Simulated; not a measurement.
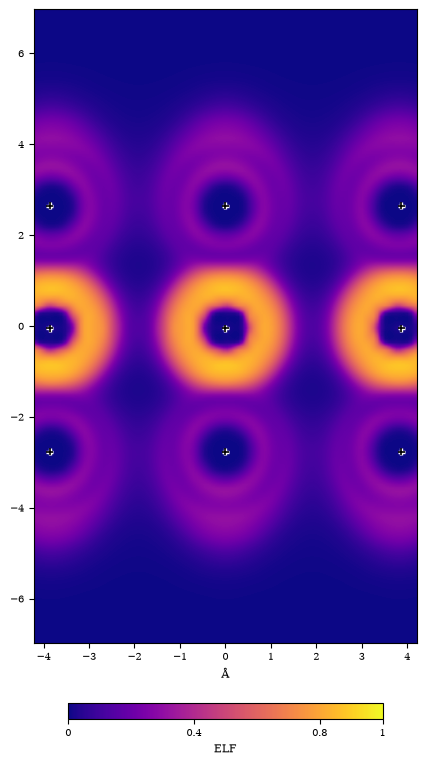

The electron localisation function on a plane through atoms (crosses mark nuclei in the plane).

All numbers below come from DFT PBE+D3(BJ), scalar-relativistic, plane waves, PAW.

Candidates:
A. SiC, a = 4.35 Å, b = 4.35 Å, c = 4.35 Å, α = 90.00°, β = 90.00°, γ = 90.00°. Space group F-43m.
B. Ga4As4H3Cl (slab), a = 8.03 Å, b = 5.68 Å, c = 25.06 Å, α = 90.00°, β = 90.00°, γ = 90.00°. Relaxed with some atoms held in place (force components of up to 0.5 eV/Å remain on those).
C. InP (slab), a = 7.73 Å, b = 7.73 Å, c = 21.47 Å, α = 90.00°, β = 90.00°, γ = 90.00°. 

### Which system is this?

Candidate C: InP on the (100) plane of the calculation cell, a cut from vacuum to vacuum, which holds In and P. In–P (2.72 Å): the ELF peaks at about 0.90 in the valence shell of P, 0.9 Å from its nucleus, and is about 0.45 at the midpoint.

Run times: 3 timed runs behind this (inputs of 2 to 24 atoms) took 2.2 to 69 s of wall time each, on 2 to 4 threads of Arm Neoverse V1 or Intel Xeon 6975P-C (Granite Rapids). The hosts were shared, and the program was a development build.
